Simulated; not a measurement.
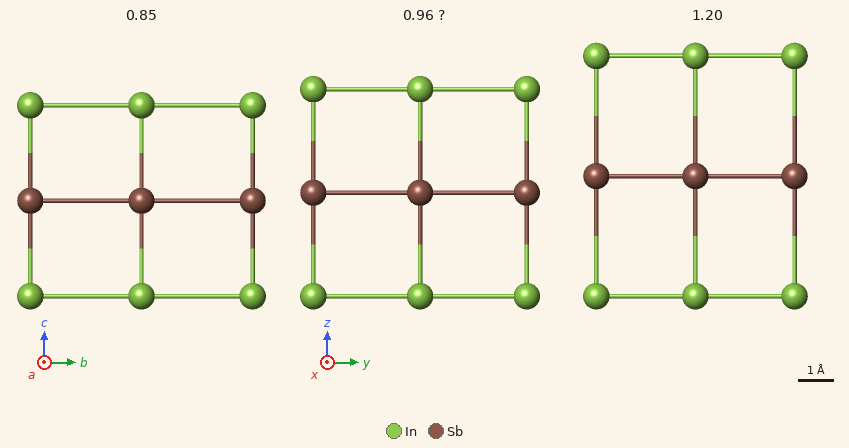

Energy scan for solid InSb (P4/mmm), in which the ratio of the cell's length along z to its lengths across, counted as 1 for the reference, is changed at fixed volume (a c/a path), with the atoms kept at their fractional coordinates. x, y and z are the Cartesian axes of the input. A ball-and-stick model of the cell of the calculation, repeated 2 × 2 × 1 with one cell outlined, seen along the a axis.

These are results of an electronic-structure code, DFT PBEsol, scalar-relativistic, plane waves, PAW, not measurements. (plane-wave cutoff 420 eV; k-point mesh 18 × 18 × 10; occupations gaussian; smearing width 0.15 eV; no spin polarisation). Energies (free energies at the smearing named) are counted from the cell as listed in its source, which wasn't relaxed.

```csv
axial ratio over its reference value,ΔE (meV/atom)
0.85,141.1
0.92,31.2
0.96,?
1.00,0.0
1.10,48.2
1.20,158.3
```

Question: Estimate the missing energy from the other rows, and compare with the calculation.

Answer: A straight line between the two neighbours gives 15.6 meV/atom. A cubic through the four nearest rows (0.85, 0.92, 1.00, 1.10) gives, with Lagrange weights, (−0.0853)(141.1) + (0.6111)(31.2) + (0.5133)(0.0) + (−0.0391)(48.2) = 5.1 meV/atom. The calculation gives 5.9 meV/atom, so the cubic is 0.8 meV/atom too low and the straight line 9.7 meV/atom too high, as the curve bends upwards here.

The whole profile:

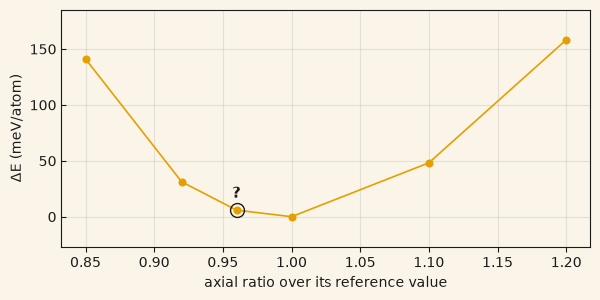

Run times: 6 of the runs behind this (PBEsol single point; inputs of 2 atoms) took 15 to 17 s of wall time each (median 16 s), on one thread (processor not recorded). Launch command: `dft run input.yaml --threads 1 --pin off --max-ram 1228MiB --backend cpu --events-out ev --progress --plain --runs-dir out`. The program was a development build.
